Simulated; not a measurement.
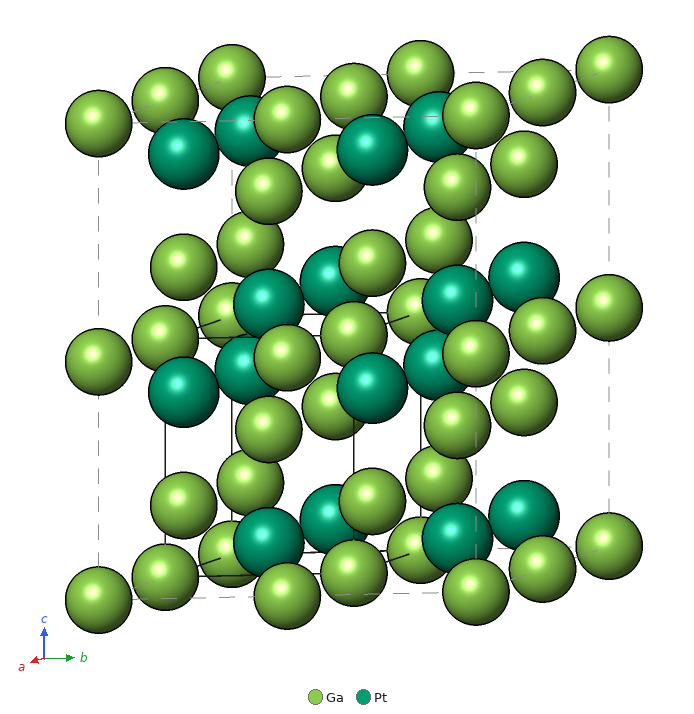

Crystal structure, spheres-only style, seen slightly off an axis. The solid frame is a single conventional unit cell within a 2×2×2 block. Cell: a = 4.038 Å, b = 4.038 Å, c = 5.070 Å, α = 90.00°, β = 90.00°, γ = 120.00°.

- It has the composition Ga$_{3}$Pt$_{2}$.
- The atoms follow space group P-3m1 (No. 164); the Bravais lattice is primitive hexagonal.
- Counting shared atoms by their share gives 3 Ga, 2 Pt, or 5 atoms.

The initial geometry was a structure based on an entry of the Crystallography Open Database. It was relaxed at fixed volume with the program, DFT PBEsol, scalar-relativistic, plane waves, PAW.

At this level of theory the run's own cell isn't at rest (compressed, at 27 GPa), so its distances can differ from those at equilibrium, the more so the softer the solid.

The PBEsol fixed-volume relaxation behind this (5 atoms in its input) took 1.8 min of wall time on one thread of Arm Neoverse V1, with a peak memory of 0.58 GiB. The host was shared, and the program was a development build.
